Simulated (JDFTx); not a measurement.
**Run report: HfO$_{2}$, geometry relaxation (part 2 of 2)**

The same run, continued: HfO$_{2}$ (Fm-3m, 3 atoms in the cell); Kohn-Sham DFT of a periodic cell, r2SCAN, SG15-PBE-1.2, no spin polarisation (JDFTx 1.7.0 (patched build)); cutoff 1360.57 eV, 4×4×4 k-mesh, fermi-dirac of 0.05 eV. The structure derives from an entry of the Crystallography Open Database.

Geometry of the input (Å; fractional positions):
```
0.0000  2.5575  2.5575
2.5575  0.0000  2.5575
2.5575  2.5575  0.0000
Hf 0.0000  0.0000  0.0000
O  0.7500  0.7500  0.7500
O  0.2500  0.2500  0.2500
```

**What the program printed, continued**
```
-------------------------------------
        F =     -255.2992811294053581

LatticeMinimize: Iter:   2  F: -255.299281129405358  |grad|_K:  1.468e-03  alpha:  1.000e+00  linmin:  1.000e+00

-------- Electronic minimization -----------
Will mix electronic and kinetic density at each iteration.
	FillingsUpdate:  mu: +0.800133748  nElectrons: 38.000000
	FillingsUpdate:  mu: +0.795761029  nElectrons: 38.000000
SCF: Cycle:  0   F: -255.299166236827773   dF: -1.951e-04   |Residual|: 1.045e-01   |deigs|: 1.431e-05
	FillingsUpdate:  mu: +0.797071952  nElectrons: 38.000000
SCF: Cycle:  1   F: -255.299265518311955   dF: -9.928e-05   |Residual|: 4.482e-02   |deigs|: 2.552e-03
	FillingsUpdate:  mu: +0.797845217  nElectrons: 38.000000
[... 7 further cycles ...]
SCF: Cycle:  9   F: -255.299287627551962   dF: -4.399e-10   |Residual|: 8.475e-05   |deigs|: 2.943e-06
	FillingsUpdate:  mu: +0.797706093  nElectrons: 38.000000
SCF: Cycle: 10   F: -255.299287627682446   dF: -1.305e-10   |Residual|: 5.845e-05   |deigs|: 1.535e-06
SCF: Converged (|Delta E|<1.000000e-09 for 2 iters).

Setting wave functions to eigenvectors of Hamiltonian
# Lattice vectors:
R =
[            0      4.73579      4.73579  ]
[      4.73579            0      4.73579  ]
[      4.73579      4.73579            0  ]
unit cell volume = 212.426

# Strain tensor in Cartesian coordinates:
[   -0.0201083            0            0  ]
[            0   -0.0201083            0  ]
[            0            0   -0.0201083  ]

# Stress tensor in Cartesian coordinates [Eh/a0^3]:
[  2.80258e-07            0            0  ]
[            0  2.80258e-07            0  ]
[            0            0  2.80258e-07  ]

# Ionic positions in lattice coordinates:
ion Hf   0.000000000000000   0.000000000000000  -0.000000000000000 1
ion O   0.750000000000000   0.750000000000000   0.750000000000000 1
ion O   0.250000000000000   0.250000000000000   0.250000000000000 1

# Forces in Cartesian coordinates:
force Hf   0.000000000000000   0.000000000000000  -0.000000000000000 1
force O   0.000000000000000  -0.000000000000000   0.000000000000000 1
force O   0.000000000000000   0.000000000000000  -0.000000000000000 1

# Energy components:
   Eewald =     -211.5984925332633679
       EH =       59.4439097565903651
     Eloc =     -150.5167577198260744
      Enl =      -44.4212894204682769
      Exc =      -25.8480251949052580
       KE =      117.6413674841901127
-------------------------------------
     Etot =     -255.2992876276824461
       TS =        0.0000000000000004
-------------------------------------
        F =     -255.2992876276824461

LatticeMinimize: Iter:   3  F: -255.299287627682446  |grad|_K:  1.693e-05  alpha:  1.000e+00  linmin:  1.000e+00

-------- Electronic minimization -----------
Will mix electronic and kinetic density at each iteration.
	FillingsUpdate:  mu: +0.797706093  nElectrons: 38.000000
	FillingsUpdate:  mu: +0.797753766  nElectrons: 38.000000
SCF: Cycle:  0   F: -255.299287609566534   dF: -1.902e-08   |Residual|: 1.012e-03   |deigs|: 1.523e-09
	FillingsUpdate:  mu: +0.797739826  nElectrons: 38.000000
SCF: Cycle:  1   F: -255.299287621906018   dF: -1.234e-08   |Residual|: 5.951e-04   |deigs|: 2.621e-05
	FillingsUpdate:  mu: +0.797734630  nElectrons: 38.000000
SCF: Cycle:  2   F: -255.299287626142444   dF: -4.236e-09   |Residual|: 9.313e-05   |deigs|: 1.445e-05
	FillingsUpdate:  mu: +0.797732098  nElectrons: 38.000000
SCF: Cycle:  3   F: -255.299287626680240   dF: -5.378e-10   |Residual|: 4.016e-05   |deigs|: 3.724e-06
	FillingsUpdate:  mu: +0.797732556  nElectrons: 38.000000
SCF: Cycle:  4   F: -255.299287626725942   dF: -4.570e-11   |Residual|: 1.608e-05   |deigs|: 1.955e-06
SCF: Converged (|Delta E|<1.000000e-09 for 2 iters).

Setting wave functions to eigenvectors of Hamiltonian
LatticeMinimize: 	Wolfe criterion not satisfied: alpha: 1  (E-E0)/|gdotd0|: 0.599918  gdotd/gdotd0: -0.790633 (taking cubic step)

-------- Electronic minimization -----------
Will mix electronic and kinetic density at each iteration.
	FillingsUpdate:  mu: +0.797732556  nElectrons: 38.000000
	FillingsUpdate:  mu: +0.797695431  nElectrons: 38.000000
SCF: Cycle:  0   F: -255.299287616905588   dF: -1.299e-08   |Residual|: 8.215e-04   |deigs|: 9.661e-10
	FillingsUpdate:  mu: +0.797706163  nElectrons: 38.000000
SCF: Cycle:  1   F: -255.299287624380185   dF: -7.475e-09   |Residual|: 4.916e-04   |deigs|: 2.044e-05
	FillingsUpdate:  mu: +0.797710226  nElectrons: 38.000000
SCF: Cycle:  2   F: -255.299287627214710   dF: -2.835e-09   |Residual|: 8.259e-05   |deigs|: 1.165e-05
	FillingsUpdate:  mu: +0.797712455  nElectrons: 38.000000
SCF: Cycle:  3   F: -255.299287627599313   dF: -3.846e-10   |Residual|: 3.515e-05   |deigs|: 3.328e-06
	FillingsUpdate:  mu: +0.797712037  nElectrons: 38.000000
SCF: Cycle:  4   F: -255.299287627631315   dF: -3.200e-11   |Residual|: 1.360e-05   |deigs|: 1.724e-06
SCF: Converged (|Delta E|<1.000000e-09 for 2 iters).

Setting wave functions to eigenvectors of Hamiltonian
LatticeMinimize: 	Wolfe criterion not satisfied: alpha: 0.192078  (E-E0)/|gdotd0|: 0.0320691  gdotd/gdotd0: -0.568343 (taking cubic step)

-------- Electronic minimization -----------
Will mix electronic and kinetic density at each iteration.
	FillingsUpdate:  mu: +0.797712037  nElectrons: 38.000000
	FillingsUpdate:  mu: +0.797705703  nElectrons: 38.000000
SCF: Cycle:  0   F: -255.299287627153205   dF: -2.871e-11   |Residual|: 1.505e-05   |deigs|: 0.000e+00
	FillingsUpdate:  mu: +0.797706251  nElectrons: 38.000000
SCF: Cycle:  1   F: -255.299287627514246   dF: -3.610e-10   |Residual|: 1.327e-04   |deigs|: 8.188e-07
SCF: Converged (|Delta E|<1.000000e-09 for 2 iters).

Setting wave functions to eigenvectors of Hamiltonian
LatticeMinimize: 	Wolfe criterion not satisfied: alpha: 0.0613339  (E-E0)/|gdotd0|: 0.105495  gdotd/gdotd0: 1.84829 (taking cubic step)

-------- Electronic minimization -----------
Will mix electronic and kinetic density at each iteration.
	FillingsUpdate:  mu: +0.797706251  nElectrons: 38.000000
	FillingsUpdate:  mu: +0.797708107  nElectrons: 38.000000
SCF: Cycle:  0   F: -255.299287627663489   dF: -3.411e-13   |Residual|: 1.315e-05   |deigs|: 0.000e+00
	FillingsUpdate:  mu: +0.797707630  nElectrons: 38.000000
SCF: Cycle:  1   F: -255.299287627705382   dF: -4.189e-11   |Residual|: 6.695e-06   |deigs|: 7.141e-07
SCF: Converged (|Delta E|<1.000000e-09 for 2 iters).

Setting wave functions to eigenvectors of Hamiltonian
# Lattice vectors:
R =
[            0      4.73579      4.73579  ]
[      4.73579            0      4.73579  ]
[      4.73579      4.73579            0  ]
unit cell volume = 212.426

# Strain tensor in Cartesian coordinates:
[   -0.0201083            0            0  ]
[            0   -0.0201083            0  ]
[            0            0   -0.0201083  ]

# Stress tensor in Cartesian coordinates [Eh/a0^3]:
[  -1.6629e-07            0            0  ]
[            0  -1.6629e-07            0  ]
[            0            0  -1.6629e-07  ]

# Ionic positions in lattice coordinates:
ion Hf   0.000000000000000   0.000000000000000  -0.000000000000000 1
ion O   0.750000000000000   0.750000000000000   0.750000000000000 1
ion O   0.250000000000000   0.250000000000000   0.250000000000000 1

# Forces in Cartesian coordinates:
force Hf   0.000000000000000   0.000000000000000  -0.000000000000000 1
force O  -0.000000000000000  -0.000000000000000   0.000000000000000 1
force O   0.000000000000000  -0.000000000000000   0.000000000000000 1

# Energy components:
   Eewald =     -211.5984994026406696
       EH =       59.4438610001019114
     Eloc =     -150.5166796199955002
      Enl =      -44.4213027133234348
      Exc =      -25.8480202795594458
       KE =      117.6413533877117317
-------------------------------------
     Etot =     -255.2992876277053824
       TS =        0.0000000000000004
-------------------------------------
        F =     -255.2992876277053824

LatticeMinimize: Iter:   4  F: -255.299287627705382  |grad|_K:  1.005e-05  alpha:  3.629e-03  linmin:  1.000e+00

-------- Electronic minimization -----------
Will mix electronic and kinetic density at each iteration.
	FillingsUpdate:  mu: +0.797707630  nElectrons: 38.000000
	FillingsUpdate:  mu: +0.797704331  nElectrons: 38.000000
SCF: Cycle:  0   F: -255.299287627597550   dF: -6.366e-12   |Residual|: 4.663e-06   |deigs|: 0.000e+00
	FillingsUpdate:  mu: +0.797704551  nElectrons: 38.000000
SCF: Cycle:  1   F: -255.299287627678950   dF: -8.140e-11   |Residual|: 6.590e-05   |deigs|: 3.173e-07
SCF: Converged (|Delta E|<1.000000e-09 for 2 iters).

Setting wave functions to eigenvectors of Hamiltonian
LatticeMinimize: 	Wolfe criterion not satisfied: alpha: 1  (E-E0)/|gdotd0|: 0.552493  gdotd/gdotd0: -1.63343 (taking cubic step)

-------- Electronic minimization -----------
Will mix electronic and kinetic density at each iteration.
	FillingsUpdate:  mu: +0.797704551  nElectrons: 38.000000
	FillingsUpdate:  mu: +0.797708534  nElectrons: 38.000000
SCF: Cycle:  0   F: -255.299287627557248   dF: -1.558e-11   |Residual|: 7.414e-06   |deigs|: 0.000e+00
	FillingsUpdate:  mu: +0.797708194  nElectrons: 38.000000
SCF: Cycle:  1   F: -255.299287627644190   dF: -8.694e-11   |Residual|: 7.579e-05   |deigs|: 4.911e-07
SCF: Converged (|Delta E|<1.000000e-09 for 2 iters).

Setting wave functions to eigenvectors of Hamiltonian
LatticeMinimize: 	Wolfe criterion not satisfied: alpha: 0.273092  (E-E0)/|gdotd0|: 1.27905  gdotd/gdotd0: 2.39462 (taking cubic step)

-------- Electronic minimization -----------
Will mix electronic and kinetic density at each iteration.
	FillingsUpdate:  mu: +0.797708194  nElectrons: 38.000000
	FillingsUpdate:  mu: +0.797705956  nElectrons: 38.000000
SCF: Cycle:  0   F: -255.299287627678979   dF: -2.984e-12   |Residual|: 6.804e-06   |deigs|: 0.000e+00
	FillingsUpdate:  mu: +0.797706247  nElectrons: 38.000000
SCF: Cycle:  1   F: -255.299287627695946   dF: -1.697e-11   |Residual|: 2.959e-05   |deigs|: 4.218e-07
SCF: Converged (|Delta E|<1.000000e-09 for 2 iters).

Setting wave functions to eigenvectors of Hamiltonian
LatticeMinimize: 	Wolfe criterion not satisfied: alpha: 0.00762361  (E-E0)/|gdotd0|: 0.197234  gdotd/gdotd0: -0.882733 (taking cubic step)

-------- Electronic minimization -----------
Will mix electronic and kinetic density at each iteration.
	FillingsUpdate:  mu: +0.797706247  nElectrons: 38.000000
	FillingsUpdate:  mu: +0.797707703  nElectrons: 38.000000
SCF: Cycle:  0   F: -255.299287627699243   dF: -5.173e-12   |Residual|: 3.330e-06   |deigs|: 0.000e+00
	FillingsUpdate:  mu: +0.797707552  nElectrons: 38.000000
SCF: Cycle:  1   F: -255.299287627707656   dF: -8.413e-12   |Residual|: 2.025e-05   |deigs|: 2.170e-07
SCF: Converged (|Delta E|<1.000000e-09 for 2 iters).

Setting wave functions to eigenvectors of Hamiltonian
LatticeMinimize: 	Wolfe criterion not satisfied: alpha: 4.87228e-05  (E-E0)/|gdotd0|: -0.0475263  gdotd/gdotd0: 1.00667 (taking cubic step)

-------- Electronic minimization -----------
Will mix electronic and kinetic density at each iteration.
	FillingsUpdate:  mu: +0.797707552  nElectrons: 38.000000
	FillingsUpdate:  mu: +0.797706636  nElectrons: 38.000000
SCF: Cycle:  0   F: -255.299287627707599   dF: -3.126e-13   |Residual|: 2.199e-06   |deigs|: 0.000e+00
	FillingsUpdate:  mu: +0.797706735  nElectrons: 38.000000
SCF: Cycle:  1   F: -255.299287627713085   dF: -5.485e-12   |Residual|: 1.269e-05   |deigs|: 1.412e-07
SCF: Converged (|Delta E|<1.000000e-09 for 2 iters).

Setting wave functions to eigenvectors of Hamiltonian
# Lattice vectors:
R =
[            0      4.73579      4.73579  ]
[      4.73579            0      4.73579  ]
[      4.73579      4.73579            0  ]
unit cell volume = 212.426

# Strain tensor in Cartesian coordinates:
[   -0.0201083            0            0  ]
[            0   -0.0201083            0  ]
[            0            0   -0.0201083  ]

# Stress tensor in Cartesian coordinates [Eh/a0^3]:
[  3.36639e-08            0            0  ]
[            0  3.36639e-08            0  ]
[            0            0  3.36639e-08  ]

# Ionic positions in lattice coordinates:
ion Hf   0.000000000000000   0.000000000000000  -0.000000000000000 1
ion O   0.750000000000000   0.750000000000000   0.750000000000000 1
ion O   0.250000000000000   0.250000000000000   0.250000000000000 1

# Forces in Cartesian coordinates:
force Hf   0.000000000000000  -0.000000000000000   0.000000000000000 1
force O  -0.000000000000000  -0.000000000000000  -0.000000000000000 1
force O   0.000000000000000   0.000000000000000  -0.000000000000000 1

# Energy components:
   Eewald =     -211.5984993980213744
       EH =       59.4438989608298058
     Eloc =     -150.5167382339275264
      Enl =      -44.4213145541448853
      Exc =      -25.8480248928172074
       KE =      117.6413904903680816
-------------------------------------
     Etot =     -255.2992876277130847
       TS =        0.0000000000000004
-------------------------------------
        F =     -255.2992876277130847

LatticeMinimize: Iter:   5  F: -255.299287627713085  |grad|_K:  2.034e-06  alpha:  4.873e-05  linmin:  1.000e+00
LatticeMinimize: Converged (|Delta F|<1.000000e-06 for 2 iters).

Dumping 'run.eigStats' ...
	eMin: -1.612681 at state 0 ( [ +0.000000 +0.000000 +0.000000 ] spin 0 )
	HOMO: +0.706534 at state 6 ( [ +0.000000 +0.500000 +0.500000 ] spin 0 )
	mu  : +0.797707
	LUMO: +0.853204 at state 0 ( [ +0.000000 +0.000000 +0.000000 ] spin 0 )
	eMax: +1.290417 at state 7 ( [ +0.250000 +0.500000 -0.250000 ] spin 0 )
	HOMO-LUMO gap: +0.146670
	Optical gap  : +0.149716 at state 6 ( [ +0.000000 +0.500000 +0.500000 ] spin 0 )
Done!
```

**Trajectory as extended XYZ (Å, eV, eV/Å), 6 frames, from step=0 to step=5**
```
3
Lattice="0.0000 2.5575 2.5575 2.5575 0.0000 2.5575 2.5575 2.5575 0.0000" Properties=species:S:1:pos:R:3:forces:R:3 step=0 energy=-6946.94925
Hf    0.0000    0.0000    0.0000    0.0000   0.0000   0.0000
O     3.8362    3.8362    3.8362    0.0000   0.0000   0.0000
O     1.2787    1.2787    1.2787    0.0000   0.0000   0.0000
3
Lattice="0.0000 2.5495 2.5495 2.5495 0.0000 2.5495 2.5495 2.5495 0.0000" Properties=species:S:1:pos:R:3:forces:R:3 step=1 energy=-6946.97674
Hf    0.0000    0.0000    0.0000    0.0000   0.0000   0.0000
O     3.8243    3.8243    3.8243    0.0000   0.0000   0.0000
O     1.2748    1.2748    1.2748    0.0000   0.0000   0.0000
3
Lattice="0.0000 2.5040 2.5040 2.5040 0.0000 2.5040 2.5040 2.5040 0.0000" Properties=species:S:1:pos:R:3:forces:R:3 step=2 energy=-6947.04735
Hf    0.0000    0.0000    0.0000    0.0000   0.0000   0.0000
O     3.7559    3.7559    3.7559    0.0000   0.0000   0.0000
O     1.2520    1.2520    1.2520    0.0000   0.0000   0.0000
3
Lattice="0.0000 2.5061 2.5061 2.5061 0.0000 2.5061 2.5061 2.5061 0.0000" Properties=species:S:1:pos:R:3:forces:R:3 step=3 energy=-6947.04752
Hf    0.0000    0.0000    0.0000    0.0000   0.0000   0.0000
O     3.7591    3.7591    3.7591    0.0000   0.0000   0.0000
O     1.2530    1.2530    1.2530    0.0000   0.0000   0.0000
3
Lattice="0.0000 2.5061 2.5061 2.5061 0.0000 2.5061 2.5061 2.5061 0.0000" Properties=species:S:1:pos:R:3:forces:R:3 step=4 energy=-6947.04752
Hf    0.0000    0.0000    0.0000    0.0000   0.0000   0.0000
O     3.7591    3.7591    3.7591    0.0000   0.0000   0.0000
O     1.2530    1.2530    1.2530    0.0000   0.0000   0.0000
3
Lattice="0.0000 2.5061 2.5061 2.5061 0.0000 2.5061 2.5061 2.5061 0.0000" Properties=species:S:1:pos:R:3:forces:R:3 step=5 energy=-6947.04752
Hf    0.0000    0.0000    0.0000    0.0000   0.0000   0.0000
O     3.7591    3.7591    3.7591    0.0000   0.0000   0.0000
O     1.2530    1.2530    1.2530    0.0000   0.0000   0.0000
```

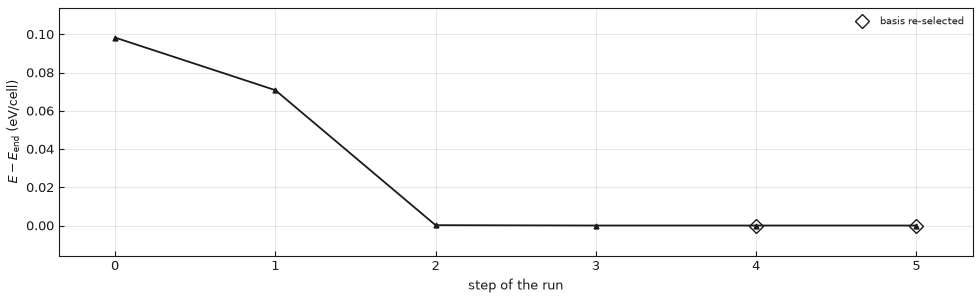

**Figure 1.** Progress of the relaxation, step by step (steps are counted from 0).

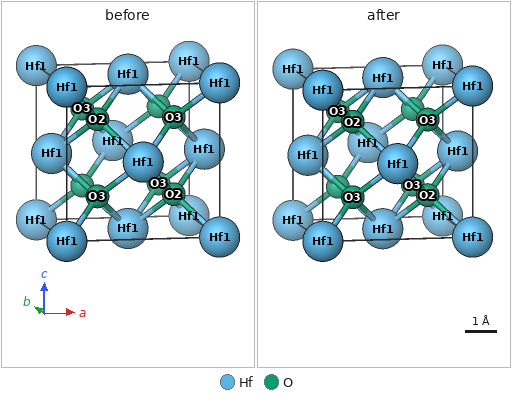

**Figure 2.** Before (left) and after (right) the relaxation, at one scale (ball-and-stick view of the cell 4 times as large as that of the calculation, set on its symmetry axes, seen slightly off an axis). The energy falls by 98.3 meV per cell of the calculation in 3 geometry steps. All forces vanish by symmetry, so only the cell relaxes. No atom moves by more than 0.005 Å relative to the cell. Cell: a = b = c 5.115 → 5.012 Å (−2.0 %). Volume −5.9 %. Among the contacts that change: Hf1–O2 2.215 → 2.170 Å. The space group stays Fm-3m (No. 225). The energy change given includes the shifts at the re-selections in mid-walk, which come without any move. (Atoms are counted from 1 in the order of the input.)

**Key numbers**

| quantity | value |
| --- | --- |
| outcome | converged |
| space group (tolerance 0.01 Å) | Fm-3m (225) |
| electrons treated | 38 |
| free energy | −6947.0475 eV |
| gap on the k-point mesh | 3.99 eV |
| pressure | 0.00 GPa |
| final volume | 31.48 Å³ |
| largest force (length of the vector) at the end | under 0.001 eV/Å |
| final cell | a = 3.544 Å, b = 3.544 Å, c = 3.544 Å, α = 60.00°, β = 60.00°, γ = 60.00° |
| hardware | 1 thread of Arm Neoverse V1, 24 GiB of memory available, shared host |

Points of doubt noted for this run: coarse mesh; metagga forces on grid. Spin–orbit coupling is left out, which matters for Hf.
